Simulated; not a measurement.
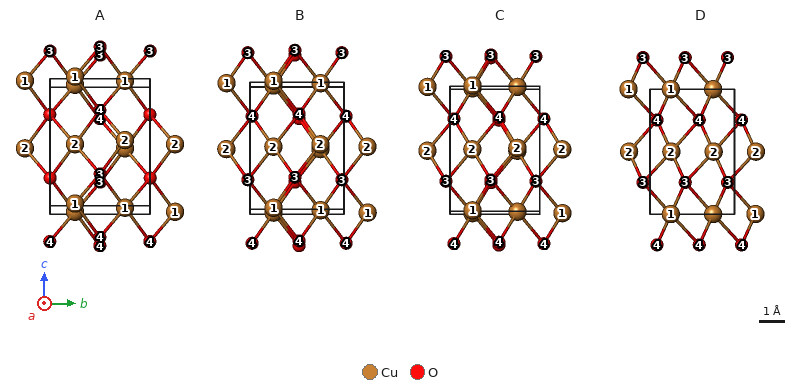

4 geometries from one relaxation of crystalline CuO (set up in Cc) (coarse preliminary run), in shuffled order. The picture is a ball-and-stick view of the conventional cell (2 times the calculation's cell), seen along the a axis. Lengths and directions refer to the drawn axes.

These are results of DFT r2SCAN, scalar-relativistic, plane waves, PAW, not measurements. Set-up: plane-wave cutoff 500 eV; k-point mesh 8 × 8 × 4; occupations gaussian; smearing width 0.1 eV; collinear spin; cell and atoms relaxed; force threshold 0.05 eV/Å; at most 80 steps.

Question: Order the frames from highest to lowest energy.

Answer: D, C, B, A. They are steps 0, 2, 3, 8, at +48.1 meV per atom, +16.1 meV per atom, +8.1 meV per atom relative to the last. Over 6 accepted moves (8 points after the start) the energy falls by 48.1 meV per atom. The largest force component goes from 0.69 to 0.0089 eV/Å. Pressure: 0.14 GPa at the start and −0.03 GPa at the end. The SCF was repeated twice at an unchanged geometry on a basis and grid sized afresh for the cell, which shifted the energy by 1.9 meV per atom at most. The largest moves relative to the cell, 0.34 Å, are those of O3 and O4. O3 goes along +b. By element the largest moves are O 0.34 Å, Cu 0.03 Å. Cell: a 4.689 → 4.113 Å (−12.3 %), b 3.427 → 4.055 Å (+18.3 %), c 5.132 → 5.160 Å (+0.5 %), β 99.7° → 89.7°. Volume +5.8 %. Near-neighbour distances that change, for instance: Cu1–O3 2.019 → 1.937 Å, Cu1–O4 1.977 → 1.936 Å, Cu1–O4 (another image) 1.907 → 1.937 Å. Bond angles that change, for instance: Cu1–O3–Cu2 146.0° → 116.3°, Cu1–O3–Cu2 101.7° → 115.8°, Cu1–O3–Cu2 106.3° → 115.9°. Within 0.06 Å the space group is Cc at the start and Cccm at the end; at a tighter tolerance it can be lower.
